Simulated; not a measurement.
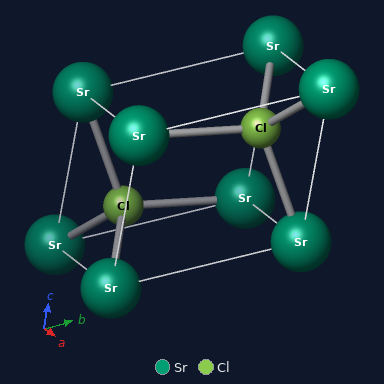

System: SrCl₂, space group Fm-3m (No. 225). The picture shows the cell.

Structure:
```xyz
3
Lattice="0.0000 3.4884 3.4884 3.4884 0.0000 3.4884 3.4884 3.4884 0.0000" Properties=species:S:1:pos:R:3 pbc="T T T"
Sr    0.0000    0.0000    0.0000
Cl    5.2325    5.2325    5.2325
Cl    1.7442    1.7442    1.7442
```

Method: Born effective charges by linear response at the zone centre, in units of the proton charge, Cartesian axes of the given cell; plane-wave DFT, no spin polarisation. Level: PBE.

k mesh 6×6×6; occupations fixed; potentials built-in PAW; wave cutoff 420 eV; density cutoff 1680 eV; program settings xc grid level 2, xc grid task field_response.

Predict the mean Born effective charge of each atom. The cases: Sr; Cl 1; Cl 2.

The largest in size is that of Sr, 2.50 e, and the charges add up to 0.00 e. The charges are isotropic.

| atom | mean Born effective charge (e) |
| --- | --- |
| Sr | 2.496 |
| Cl 1 | −1.248 |
| Cl 2 | −1.248 |

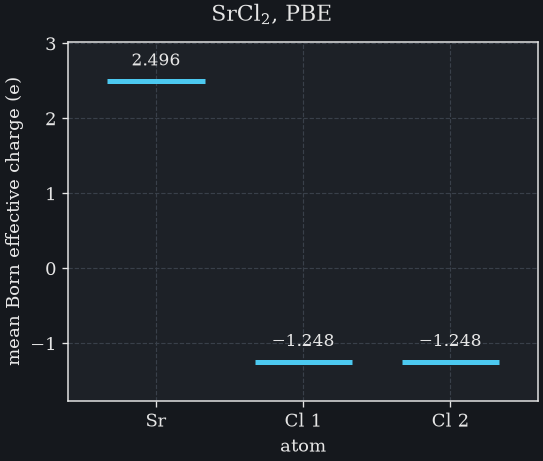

Run time: the run behind this (3 atoms in its input) took 7.1 s on 2 threads of Arm Neoverse V2, with a peak memory of 0.43 GiB. Command: `dft run input.yaml --threads 2 --pin off --max-ram 5632MiB --backend cpu --events-out ev --progress --plain --runs-dir out`. The host was shared with other jobs. The program was a development build.
